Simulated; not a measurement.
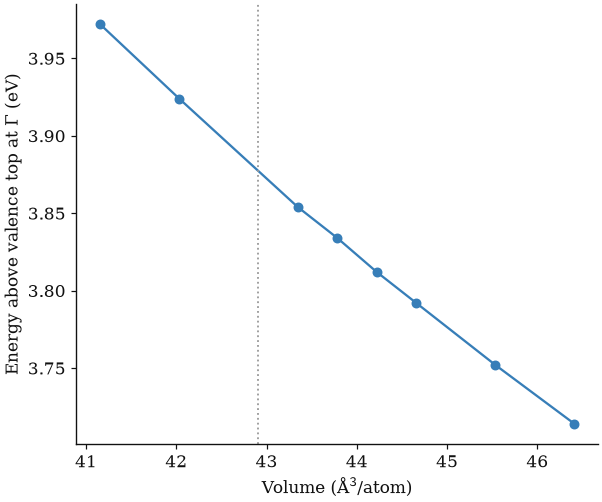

Lowest conduction level at Γ, counted from the valence-band top at Γ. One run is left out (dotted line).

System: rocksalt KI, space group Fm-3m, 2 atoms in the primitive cell. The cell is scaled uniformly. Method: PBEsol, built-in PAW set, no spin polarisation, no spin-orbit coupling, 8×8×8 k mesh, 420 eV cutoff, Fermi-Dirac smearing of 0.01 eV.

```csv
volume,Γ (eV),pressure (GPa)
41.16 Å³/atom,3.97,0.6
42.03 Å³/atom,3.92,0.3
43.35 Å³/atom,3.85,−0.1
43.78 Å³/atom,3.83,−0.2
44.22 Å³/atom,3.81,−0.3
44.66 Å³/atom,3.79,−0.4
45.53 Å³/atom,3.75,−0.6
46.41 Å³/atom,3.71,−0.8
```

Question: Estimate the values at 42.91 Å³/atom.

Answer: A fit through the other points against the logarithm of the volume gives 3.88 eV at Γ (a straight line). The run itself gives 3.88 eV, within 0.01 eV of the estimate.

Question: What is the deformation potential dE/d ln V?

Answer: A straight line against ln V has a slope of −2.1 eV at Γ.

The PAW data sets were made with another functional. Spin-orbit coupling is left out, which matters for I. LDA, GGA and most meta-GGA functionals understate gaps.

Run times: 9 timed runs behind this (inputs of 2 atoms) needed 3.4 to 15 s of wall time each (median 4.6 s), on one thread of Arm Neoverse V1 or Intel Xeon Platinum 8375C (Ice Lake). The hosts were shared with other jobs. The program was a development build.
